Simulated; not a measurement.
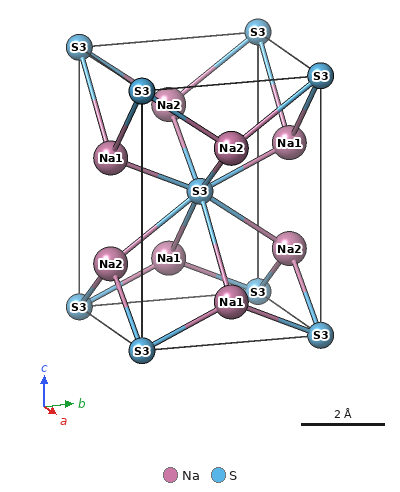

Fig. 1: The structure as given in the input (ball-and-stick view of the cell 2 times as large as that of the calculation, set on its symmetry axes, seen slightly off an axis; atoms are numbered from 1 in the order of the input). An atom can appear more than once, as a periodic image.

**Na2S: one change and its effect**

System: Na2S (Imm2, 3 atoms in the cell).
Method of the first run: DFT PBEsol, scalar-relativistic, plane waves, PAW, no spin polarisation.

The structure derives from an entry of the Crystallography Open Database. Text and figures count atoms from 1; the logs count them from 0 in places.

**The input, the first run**
```yaml
crystal:
  lattice:
    - [0.0, 3.263, 3.263]
    - [3.263, 0.0, 3.263]
    - [3.263, 3.263, 0.0]
  atoms:
    - { symbol: Na, position: [0.1580600674, 0.3419399326, 0.1580600674] }
    - { symbol: Na, position: [0.75, 0.75, 0.75] }
    - { symbol: S, position: [0.0, 0.0, 0.0] }
basis:
  ecutwfc: 420
kpoints:
  mp_grid: { grid: [8, 8, 8] }
hamiltonian:
  xc: pbesol
scf:
  occupations: { method: gaussian, width: 0.05 }
output:
  forces: true
  stress: true
  eigenvalues: true
```

Launched with:
```bash
dft run input.yaml --threads 1 --pin off --max-ram 2560MiB --backend cpu --events-out ev --progress --plain --runs-dir out
```

Hardware: 1 thread of Arm Neoverse V2, 24 GiB of memory available, shared host.

**Output, shortened to warnings, some set-up lines, iterations and results (the first run)**
```
Basis set: ecut = 420 eV, 1363 PW (Γ), exchange–correlation on 64×64×64 points (8 copies of the dense FFT grid, shifted against one another)
Symmetry: 4 space group operations
k-points: 95 of 512 (time reversal used)
Initial density: superposition of atomic densities (neutral atoms: chi_scale 0, normalization atom), corrected by the library's trained network
[...]
SCF iter   1: F=—  HF=-3839.455601 eV  |F-HF|=—  |Δ(HF+E_count)|=         —  Δρ=3.41e-3  dr2=1.09e-2  ethr=1.77e-3  ⟨swp⟩=5.3  Hψ=7422  notcnv=0
SCF iter   2: F=—  HF=-3839.449294 eV  |F-HF|=—  |Δ(HF+E_count)|=   6.31e-3  Δρ=8.41e-4  dr2=3.32e-4  ethr=4.53e-5  ⟨swp⟩=2.0  Hψ=2747  notcnv=0
SCF iter   3: F=—  HF=-3839.449258 eV  |F-HF|=—  |Δ(HF+E_count)|=   3.67e-5  Δρ=2.67e-4  dr2=3.32e-5  ethr=1.38e-6  ⟨swp⟩=2.0  Hψ=2569  notcnv=0
SCF iter   4: F=—  HF=-3839.449233 eV  |F-HF|=—  |Δ(HF+E_count)|=   2.49e-5  Δρ=8.21e-5  dr2=2.86e-6  ethr=1.38e-7  ⟨swp⟩=2.0  Hψ=1787  notcnv=0
SCF iter   5: F=-3839.449235 eV  HF=-3839.449235 eV  |F-HF|=2.55e-8  |Δ(HF+E_count)|=   1.84e-6  Δρ=7.51e-6  dr2=4.90e-8  ethr=1.19e-8  ⟨swp⟩=2.0  Hψ=1805  notcnv=0
SCF iter   6: F=-3839.449235 eV  HF=-3839.449235 eV  |F-HF|=2.67e-10  |Δ(HF+E_count)|=   4.04e-8  Δρ=2.31e-6  dr2=3.82e-9  ethr=2.04e-10  ⟨swp⟩=2.0  Hψ=5529  notcnv=0
SCF 1 converged in 6 iterations: F = -3839.449235 eV  dr2 = 3.82e-9
SCF converged after 6 iterations
Free energy (F): -3839.449235 eV
Harris-Foulkes:  -3839.449235 eV  (|F-HF|=2.67e-10)
Internal energy: -3839.449235 eV  (E = F + TS)
E sigma→0 (E₀):  -3839.449235 eV
Fermi energy:    3.267845 eV
--- Per-component energies (eV) ---
  E_band       = -441.820327
  E_kinetic    = 350.063304
  E_local      = -2857.392428  (includes V_loc(G=0)·N_el)
  E_nonlocal   = 260.686396
  E_hartree    = 1037.833456
  E_xc         = -174.116009
  E_vxc        = -188.278547  (∫ρ·V_xc dr)
  E_paw        = -1090.941699  (= ΣΔE_a)
  E_vpaw       = -82.564834  (= ΣTr[D̂ρ^β])
  E_aug_tail   = -0.000030  (compensation charges beyond the density's cutoff)
  E_ewald      = -1365.753561
  E_core_change = 0.171337  (= ΣΔE_core)
  E_smearing   = -0.000000  (= −TS)
  E_closure    = 0.000000  (closes the sum)
  Σ components = -3839.449235   (vs F -3839.449235, Δ=0.00e0)
--- Forces (eV/Å), atoms counted from 1 ---
  atom   1  Na    -0.00000000     1.34036833     0.00000000
  atom   2  Na     0.00000000    -0.58801926     0.00000000
  atom   3  S     -0.00000000    -0.75234897     0.00000000
  max |Σ_I F_I| component: 1.01e-7 eV/Å
--- Stress (GPa, compression-positive) ---
        1.648921      -0.000000       2.495183
       -0.000000       1.900379       0.000000
        2.495183       0.000000       1.648921
  P = ⅓ Tr σ = 1.7327 GPa (17.327 kbar)
```

The input of the second run differs as follows (lines with − go, lines with + come):
```diff
-    - { symbol: Na, position: [0.1580600674, 0.3419399326, 0.1580600674] }
+    - { symbol: Na, position: [0.0661201348, 0.25, 0.25] }
```

Predict how the results change.

With the same functional and potentials, the second run lies 207.6 meV per atom higher. The gap on the mesh goes from 2.20 to 2.13 eV. The pressure goes from 1.73 to 4.84 GPa. The largest force goes from 1.340 to 3.797 eV/Å. The number of SCF iterations is the same. The irreducible k-points go from 95 to 150. On the same kind of shared host the second run took about 1.6 times as long.

**Output, shortened to warnings, some set-up lines, iterations and results (the second run)**
```
Basis set: ecut = 420 eV, 1363 PW (Γ), exchange–correlation on 64×64×64 points (8 copies of the dense FFT grid, shifted against one another)
Symmetry: 2 space group operations
k-points: 150 of 512 (time reversal used)
Initial density: superposition of atomic densities (neutral atoms: chi_scale 0, normalization atom), corrected by the library's trained network
[...]
SCF iter   1: F=—  HF=-3838.832307 eV  |F-HF|=—  |Δ(HF+E_count)|=         —  Δρ=3.46e-3  dr2=1.05e-2  ethr=1.77e-3  ⟨swp⟩=5.4  Hψ=11906  notcnv=0
SCF iter   2: F=—  HF=-3838.826651 eV  |F-HF|=—  |Δ(HF+E_count)|=   5.66e-3  Δρ=9.08e-4  dr2=5.44e-4  ethr=4.39e-5  ⟨swp⟩=2.0  Hψ=4274  notcnv=0
SCF iter   3: F=—  HF=-3838.826539 eV  |F-HF|=—  |Δ(HF+E_count)|=   1.11e-4  Δρ=3.14e-4  dr2=5.22e-5  ethr=2.27e-6  ⟨swp⟩=2.2  Hψ=3797  notcnv=0
SCF iter   4: F=—  HF=-3838.826527 eV  |F-HF|=—  |Δ(HF+E_count)|=   1.27e-5  Δρ=1.13e-4  dr2=4.60e-6  ethr=2.17e-7  ⟨swp⟩=2.0  Hψ=2816  notcnv=0
SCF iter   5: F=—  HF=-3838.826531 eV  |F-HF|=—  |Δ(HF+E_count)|=   4.44e-6  Δρ=2.69e-5  dr2=9.51e-7  ethr=1.92e-8  ⟨swp⟩=2.0  Hψ=3000  notcnv=0
SCF iter   6: F=-3838.826531 eV  HF=-3838.826531 eV  |F-HF|=1.91e-8  |Δ(HF+E_count)|=   2.05e-7  Δρ=5.34e-6  dr2=1.29e-8  ethr=4.17e-10  ⟨swp⟩=3.0  Hψ=9393  notcnv=0
SCF 1 converged in 6 iterations: F = -3838.826531 eV  dr2 = 1.29e-8
SCF converged after 6 iterations
Free energy (F): -3838.826531 eV
Harris-Foulkes:  -3838.826531 eV  (|F-HF|=1.91e-8)
Internal energy: -3838.826531 eV  (E = F + TS)
E sigma→0 (E₀):  -3838.826531 eV
Fermi energy:    3.274620 eV
--- Per-component energies (eV) ---
  E_band       = -443.170463
  E_kinetic    = 351.181422
  E_local      = -2895.223277  (includes V_loc(G=0)·N_el)
  E_nonlocal   = 261.171776
  E_hartree    = 1055.416259
  E_xc         = -174.468733
  E_vxc        = -188.738795  (∫ρ·V_xc dr)
  E_paw        = -1090.928398  (= ΣΔE_a)
  E_vpaw       = -82.395113  (= ΣTr[D̂ρ^β])
  E_aug_tail   = -0.000038  (compensation charges beyond the density's cutoff)
  E_ewald      = -1346.146878
  E_core_change = 0.171337  (= ΣΔE_core)
  E_smearing   = -0.000000  (= −TS)
  E_closure    = -0.000000  (closes the sum)
  Σ components = -3838.826531   (vs F -3838.826531, Δ=0.00e0)
--- Forces (eV/Å), atoms counted from 1 ---
  atom   1  Na     2.42130426     2.06837880     2.06837880
  atom   2  Na    -0.03672676    -0.42994018    -0.42994018
  atom   3  S     -2.38460743    -1.63844544    -1.63844544
  max |Σ_I F_I| component: 2.99e-5 eV/Å
--- Stress (GPa, compression-positive) ---
        6.986548       4.867225       4.867225
        4.867226       3.773996       1.955315
        4.867226       1.955315       3.773996
  P = ⅓ Tr σ = 4.8448 GPa (48.448 kbar)
```

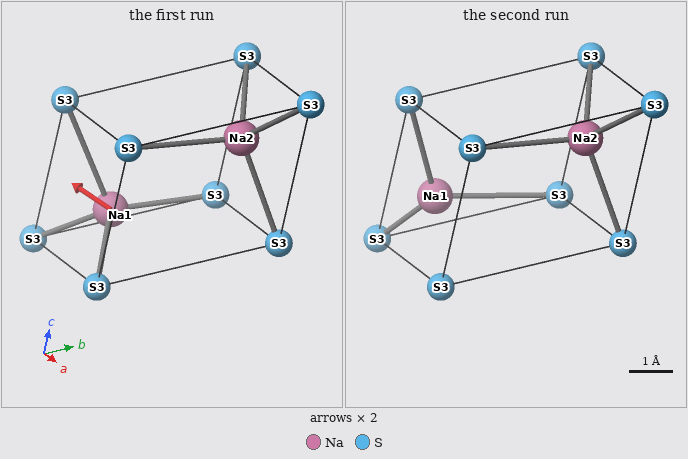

Fig. 2: The two input geometries at one scale (ball-and-stick view of the cell of the calculation, seen slightly off an axis). The red arrows on the first give the shifts of the atoms relative to the cell, magnified 2 times. Na1 moves most: 0.60 Å. S stays in place. The lattice vectors keep their values. Among the contacts that change: Na1–S3 2.527 → 2.950 Å.

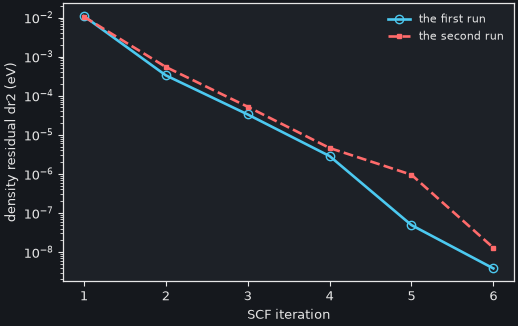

Fig. 3: Convergence of the two runs: density residual dr2 against the SCF iteration. The first run takes 6 iterations in all, and the second run takes 6.

**The two runs side by side**

| quantity | the first run | the second run |
| --- | --- | --- |
| outcome | converged | converged |
| free energy per atom (eV) | −1279.8164 | −1279.6088 |
| gap on the mesh (eV) | 2.20 | 2.13 |
| pressure (GPa) | 1.73 | 4.84 |
| largest force (eV/Å) | 1.340 | 3.797 |
| SCF iterations | 6 | 6 |
| irreducible k-points | 95 | 150 |
| plane waves at Γ | 1363 | 1363 |
| wall time (shared host) | 6.5 s | 10 s |
